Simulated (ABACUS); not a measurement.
## Li: band-structure run

Li (Im-3m, 1 atom in the cell), computed with Kohn-Sham DFT of a periodic cell, B86bPBE, PseudoDojo NC SR 0.5 PBE stringent, no spin polarisation (ABACUS 3.10.1).

The structure derives from an entry of the Crystallography Open Database. It belongs to a series of runs on one base structure; here: bands on the converged density.

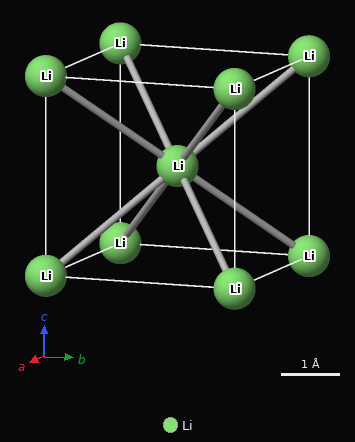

Figure 1. The structure as given in the input (ball-and-stick view of the cell 2 times as large as that of the calculation, set on its symmetry axes, seen slightly off an axis). Near neighbours in the crystal (not all of them lie inside the picture): Li has 8 Li at 3.04 Å.

### Input file
```
INPUT_PARAMETERS
suffix              Li
calculation         nscf
basis_type          pw
pseudo_dir          ./
symmetry            -1
dft_functional      GGA_X_B86_MGC+GGA_C_PBE
ecutwfc             97.0
pseudo_rcut         10
nspin               1
nbands              12
ks_solver           dav
smearing_method     fd
smearing_sigma      0.00367493
scf_thr             1e-08
scf_nmax            100
mixing_type         broyden
mixing_beta         0.7
init_chg            file
pw_diag_thr         1e-07
out_band            1
kpar                4
```

### File STRU
```
ATOMIC_SPECIES
Li 6.9400 Li.upf

LATTICE_CONSTANT
1.8897261246

LATTICE_VECTORS
-1.7546500000 1.7546500000 1.7546500000
1.7546500000 -1.7546500000 1.7546500000
1.7546500000 1.7546500000 -1.7546500000

ATOMIC_POSITIONS
Direct

Li
0.0
1
0.0000000000 0.0000000000 0.0000000000 1 1 1
```

### File KPT
```
K_POINTS
8
Line
0.00000000 0.00000000 0.00000000 10 // G
0.50000000 -0.50000000 0.50000000 10 // H
0.00000000 0.00000000 0.50000000 10 // N
0.00000000 0.00000000 0.00000000 10 // G
0.25000000 0.25000000 0.25000000 10 // P
0.50000000 -0.50000000 0.50000000 1 // H
0.25000000 0.25000000 0.25000000 10 // P
0.00000000 0.00000000 0.50000000 1 // N
```

Launch command:
```bash
OMP_NUM_THREADS=1 mpirun -np 4 abacus > log
```

### Output
```
ABACUS v3.10.1

               Atomic-orbital Based Ab-initio Computation at UStc

 ------------------------------------------------------------------------------------

 READING GENERAL INFORMATION
                           global_out_dir = OUT.Li/
                           global_in_card = INPUT
                               pseudo_dir = ./
                              orbital_dir =
                                    DSIZE = 4
                                    GSIZE = 1

 READING UNITCELL INFORMATION
                                    ntype = 1
                  lattice constant (Bohr) = 1.88973
              lattice constant (Angstrom) = 1

 READING ATOM TYPE 1
                               atom label = Li
                      L=0, number of zeta = 1
                      L=1, number of zeta = 1
                      L=2, number of zeta = 1
             number of atom for this type = 1

                        TOTAL ATOM NUMBER = 1
DIRECT COORDINATES
    atom                   x                   y                   z     mag                  vx                  vy                  vz
taud_Li1            0.0000000000        0.0000000000        0.0000000000  0.0000        0.0000000000        0.0000000000        0.0000000000

                          Volume (Bohr^3) = 145.824
                             Volume (A^3) = 21.6088

 Lattice vectors: (Cartesian coordinate: in unit of a_0)
             -1.75465            +1.75465            +1.75465
             +1.75465            -1.75465            +1.75465
             +1.75465            +1.75465            -1.75465
 Reciprocal vectors: (Cartesian coordinate: in unit of 2 pi/a_0)
                   +0           +0.284957           +0.284957
            +0.284957                  +0           +0.284957
            +0.284957           +0.284957                  +0
 The esolver type has been set to : ksdft_pw

                PAO radial cut off (Bohr) = 10

 Read in pseudopotential file is Li.upf
                     pseudopotential type = NC
          exchange-correlation functional = PBE
                 nonlocal core correction = 0
                        valence electrons = 3
                                     lmax = 1
                           number of zeta = 2
                     number of projectors = 4
                           L of projector = 0
                           L of projector = 0
                           L of projector = 1
                           L of projector = 1
 XC functional updated to : GGA_X_B86_MGC+GGA_C_PBE
          exchange-correlation functional = GGA_X_B86_MGC+GGA_C_PBE
     initial pseudo atomic orbital number = 2

 SETUP THE ELECTRONS NUMBER
            electron number of element Li = 3
      total electron number of element Li = 3
            AUTOSET number of electrons:  = 3
                           occupied bands = 2
                                   NBANDS = 12
                                   NLOCAL = 9

%%%%%%%%%%%%%%%%%%%%%%%%%%%%%%%%%%%%%%%%%%%%%%%%%%%%%%%%%%%%%%%%%%%%%%%%%%%%%%%%%%%%%%%%%%%%%%%%%%%%%%%%%%
 Warning: the number of valence electrons in pseudopotential > 1 for Li: [He] 2s1
 Pseudopotentials with additional electrons can yield (more) accurate outcomes, but may be less efficient.
 If you're confident that your chosen pseudopotential is appropriate, you can safely ignore this warning.
%%%%%%%%%%%%%%%%%%%%%%%%%%%%%%%%%%%%%%%%%%%%%%%%%%%%%%%%%%%%%%%%%%%%%%%%%%%%%%%%%%%%%%%%%%%%%%%%%%%%%%%%%%

 SETUP THE PLANE WAVE BASIS
 energy cutoff for charge/potential (unit:Ry) = 388
            fft grid for charge/potential = [ 40, 40, 40 ]
                        fft grid division = [ 1, 1, 1 ]
        big fft grid for charge/potential = [ 40, 40, 40 ]
                                     nbxx = 64000
                                     nrxx = 64000

 SETUP PLANE WAVES FOR CHARGE/POTENTIAL
                    number of plane waves = 18781
                         number of sticks = 957

 PARALLEL PW FOR CHARGE/POTENTIAL
     PROC   COLUMNS(POT)             PW
        1            957          18781
 --------------- sum -------------------
        1            957          18781
                            number of |g| = 201
                                  max |g| = 35.0786
                                  min |g| = 0

----------- Double Check Mixing Parameters Begin ------------
mixing_type: broyden
mixing_beta: 0.7
mixing_gg0: 1
mixing_gg0_min: 0.1
mixing_ndim: 8
----------- Double Check Mixing Parameters End ------------

 SETUP K-POINTS
                                    nspin = 1
                                   nkstot = 62
K-POINTS DIRECT COORDINATES
 KPOINTS    DIRECT_X    DIRECT_Y    DIRECT_Z  WEIGHT
       1  0.00000000  0.00000000  0.00000000  1.0000
       2  0.05000000 -0.05000000  0.05000000  1.0000
       3  0.10000000 -0.10000000  0.10000000  1.0000
       4  0.15000000 -0.15000000  0.15000000  1.0000
       5  0.20000000 -0.20000000  0.20000000  1.0000
       6  0.25000000 -0.25000000  0.25000000  1.0000
       7  0.30000000 -0.30000000  0.30000000  1.0000
       8  0.35000000 -0.35000000  0.35000000  1.0000
       9  0.40000000 -0.40000000  0.40000000  1.0000
      10  0.45000000 -0.45000000  0.45000000  1.0000
      11  0.50000000 -0.50000000  0.50000000  1.0000
      12  0.45000000 -0.45000000  0.50000000  1.0000
      13  0.40000000 -0.40000000  0.50000000  1.0000
      14  0.35000000 -0.35000000  0.50000000  1.0000
      15  0.30000000 -0.30000000  0.50000000  1.0000
      16  0.25000000 -0.25000000  0.50000000  1.0000
      17  0.20000000 -0.20000000  0.50000000  1.0000
      18  0.15000000 -0.15000000  0.50000000  1.0000
      19  0.10000000 -0.10000000  0.50000000  1.0000
      20  0.05000000 -0.05000000  0.50000000  1.0000
      21  0.00000000  0.00000000  0.50000000  1.0000
      22  0.00000000  0.00000000  0.45000000  1.0000
      23  0.00000000  0.00000000  0.40000000  1.0000
      24  0.00000000  0.00000000  0.35000000  1.0000
      25  0.00000000  0.00000000  0.30000000  1.0000
      26  0.00000000  0.00000000  0.25000000  1.0000
      27  0.00000000  0.00000000  0.20000000  1.0000
      28  0.00000000  0.00000000  0.15000000  1.0000
      29  0.00000000  0.00000000  0.10000000  1.0000
      30  0.00000000  0.00000000  0.05000000  1.0000
[... 32 further k points ...]

           k-point number in this process = 16
       minimum distributed K point number = 15

[... K-POINTS CARTESIAN COORDINATES: 16 rows ...]

[... K-POINTS DIRECT COORDINATES: 16 rows ...]

 SETUP PLANE WAVES FOR WAVE FUNCTIONS
     energy cutoff for wavefunc (unit:Ry) = 97
              fft grid for wave functions = [ 40, 40, 40 ]
                    number of plane waves = 3055
                         number of sticks = 283

 PARALLEL PW FOR WAVE FUNCTIONS
     PROC   COLUMNS(POT)             PW
        1            283           3055
 --------------- sum -------------------
        1            283           3055

 SETUP NONLOCAL PSEUDOPOTENTIALS IN PLANE WAVE BASIS
 Li non-local projectors:
 projector 1 L=0
 projector 2 L=0
 projector 3 L=1
 projector 4 L=1
      TOTAL NUMBER OF NONLOCAL PROJECTORS = 8

 Init Non-Local PseudoPotential table :
 Init Non-Local-Pseudopotential done.

                                     npwx = 2390

 Make real space PAO into reciprocal space.
       max mesh points in Pseudopotential = 1001
     dq(describe PAO in reciprocal space) = 0.01
                                    max q = 1186

 number of pseudo atomic orbitals for Li is 2
WARNING: norm of atomic wavefunction # 2 of atomic type Li is 0.997717, renormalized

 -------------------------------------------
 NONSELF-CONSISTENT
 -------------------------------------------
                                 init_chg = file
 try to read charge from file
 Read in the charge density: OUT.Li//Li-CHARGE-DENSITY.restart

 PW ALGORITHM --------------- ION=   1  ELEC=   1--------------------------------
 k(1/62) Iter steps (avg)=13 threshold=1e-07
 k(2/62) Iter steps (avg)=14 threshold=1e-07
 k(3/62) Iter steps (avg)=14 threshold=1e-07
 k(4/62) Iter steps (avg)=14 threshold=1e-07
 k(5/62) Iter steps (avg)=15 threshold=1e-07
 k(6/62) Iter steps (avg)=21 threshold=1e-07
 k(7/62) Iter steps (avg)=16 threshold=1e-07
 k(8/62) Iter steps (avg)=17 threshold=1e-07
 k(9/62) Iter steps (avg)=15 threshold=1e-07
 k(10/62) Iter steps (avg)=14 threshold=1e-07
 k(11/62) Iter steps (avg)=15 threshold=1e-07
 k(12/62) Iter steps (avg)=15 threshold=1e-07
 k(13/62) Iter steps (avg)=16 threshold=1e-07
 k(14/62) Iter steps (avg)=14 threshold=1e-07
 k(15/62) Iter steps (avg)=13 threshold=1e-07
 k(16/62) Iter steps (avg)=16 threshold=1e-07
[... levels at 16 k points of this process ...]

 Density error is 0.00000000000
                          Error Threshold = 1.00000000000e-07
----------------------------------------------------------
     Energy           Rydberg                 eV
----------------------------------------------------------
 E_KohnSham     -14.6573522835       -199.4235086484
 E_KS(sigma->0) -14.6572834411       -199.4225719994
 E_Harris       -14.6573522835       -199.4235086484
 E_band         -6.8248835248        -92.8573041239
 E_one_elec     -10.1176764603       -137.6580503803
 E_Hartree      3.8731110059         52.6963786672
 E_xc           -3.4737169755        -47.2623441061
 E_Ewald        -4.9389321688        -67.1976195312
 E_entropy(-TS) -0.0001376848        -0.0018732979
 E_descf        0.0000000000         0.0000000000
 E_exx          0.0000000000         0.0000000000
 E_Fermi        0.1019855563         1.3875846793
----------------------------------------------------------

 charge density convergence is achieved
 final etot is -199.42350865 eV
 EFERMI = 1.3875846793 eV

 STATE ENERGY(eV) AND OCCUPATIONS    NSPIN == 1
 1/16 kpoint (Cartesian) = 0.0000 0.0000 0.0000 (2347 pws)
       1       -46.0076      0.0322581
       2       -2.74488      0.0322581
       3        14.7086        0.00000
       4        14.7086        0.00000
       5        14.7086        0.00000
       6        19.3506        0.00000
       7        19.3506        0.00000
       8        19.3506        0.00000
       9        20.2834        0.00000
      10        20.2834        0.00000
      11        20.5991        0.00000
      12        20.5991        0.00000

 2/16 kpoint (Cartesian) = 0.0000 0.028496 0.0000 (2339 pws)
       1       -46.0068      0.0322581
       2       -2.65215      0.0322581
       3        14.2174        0.00000
       4        14.2174        0.00000
       5        14.4878        0.00000
       6        18.1182        0.00000
       7        18.7250        0.00000
       8        18.7250        0.00000
       9        19.4725        0.00000
      10        20.7423        0.00000
      11        22.0753        0.00000
      12        22.0753        0.00000

 3/16 kpoint (Cartesian) = 0.0000 0.056991 0.0000 (2367 pws)
       1       -46.0048      0.0322581
       2       -2.37313      0.0322581
       3        12.9998        0.00000
       4        12.9998        0.00000
       5        14.0008        0.00000
       6        16.0465        0.00000
       7        18.5607        0.00000
       8        18.5607        0.00000
       9        19.8380        0.00000
      10        21.9216        0.00000
      11        24.5344        0.00000
      12        24.5344        0.00000

 4/16 kpoint (Cartesian) = 0.0000 0.085487 0.0000 (2339 pws)
       1       -46.0017      0.0322581
       2       -1.90542      0.0322581
       3        11.5546        0.00000
       4        11.5546        0.00000
       5        13.4961        0.00000
       6        14.2170        0.00000
       7        18.9439        0.00000
       8        18.9439        0.00000
       9        20.4473        0.00000
      10        23.4711        0.00000
      11        26.9655        0.00000
      12        27.3879        0.00000

 5/16 kpoint (Cartesian) = 0.0000 0.11398 0.0000 (2342 pws)
       1       -45.9979      0.0322581
       2       -1.24539      0.0322581
       3        10.1649    1.86001e-78
       4        10.1649    1.86001e-78
       5        12.6310        0.00000
       6        13.0928        0.00000
       7        19.6838        0.00000
       8        19.6838        0.00000
       9        21.3001        0.00000
      10        23.6812        0.00000
      11        25.6553        0.00000
      12        30.5357        0.00000

 6/16 kpoint (Cartesian) = 0.0000 0.14248 0.0000 (2350 pws)
       1       -45.9939      0.0322581
       2      -0.388775      0.0322581
       3        8.93577    8.82926e-68
       4        8.93577    8.82926e-68
       5        11.2888    3.22106e-88
       6        12.8163        0.00000
       7        20.7063        0.00000
       8        20.7063        0.00000
       9        20.8213        0.00000
      10        22.3964        0.00000
      11        27.1193        0.00000
      12        33.7254        0.00000

[... levels at 10 further k points ...]

 --------------------------------------------
 !FINAL_ETOT_IS -199.4235086483514 eV
 --------------------------------------------

 Output bands in file: OUT.Li/BANDS_1.dat
```

### Standard output
```
ABACUS v3.10.1

               Atomic-orbital Based Ab-initio Computation at UStc

 dft_functional readin is: GGA_X_B86_MGC+GGA_C_PBE
 dft_functional in pseudopot file is: PBE
 Please make sure this is what you need

%%%%%%%%%%%%%%%%%%%%%%%%%%%%%%%%%%%%%%%%%%%%%%%%%%%%%%%%%%%%%%%%%%%%%%%%%%%%%%%%%%%%%%%%%%%%%%%%%%%%%%%%%
 Warning: the number of valence electrons in pseudopotential > 1 for Li: [He] 2s1
 Pseudopotentials with additional electrons can yield (more) accurate outcomes, but may be less efficient.
 If you're confident that your chosen pseudopotential is appropriate, you can safely ignore this warning.
%%%%%%%%%%%%%%%%%%%%%%%%%%%%%%%%%%%%%%%%%%%%%%%%%%%%%%%%%%%%%%%%%%%%%%%%%%%%%%%%%%%%%%%%%%%%%%%%%%%%%%%%%

 UNIFORM GRID DIM        : 40 * 40 * 40
 UNIFORM GRID DIM(BIG)   : 40 * 40 * 40
func,idGGA_X_B86_MGC 105
func,idGGA_C_PBE 130
 ---------------------------------------------------------
 ---------------------------------------------------------
 SPIN    KPOINTS         PROCESSORS  THREADS
 1       62              4           4
 ---------------------------------------------------------
 Use plane wave basis
 ---------------------------------------------------------
 ELEMENT NATOM       XC
 Li      1
 ---------------------------------------------------------
 Initial plane wave basis and FFT box
 ---------------------------------------------------------
 -------------------------------------------
 NONSELF-CONSISTENT :
 -------------------------------------------
 START CHARGE      : file
 ITER       ETOT/eV          EDIFF/eV         DRHO     TIME/s
 DA1     -1.99423509e+02   0.00000000e+00   0.0000e+00   2.85
```

### Results in brief

| quantity | value |
| --- | --- |
| outcome | converged |
| space group (tolerance 0.01 Å) | Im-3m (229) |
| electrons treated | 3 |
| Fermi energy of the self-consistent step | 0.722 eV |
| hardware | 4 threads of Intel Xeon @ 2.90GHz (Ice Lake), 16 GiB of memory available, shared host |
| wall time | 3.1 s (CPU time 12 s) |
| peak memory | 0.36 GiB |
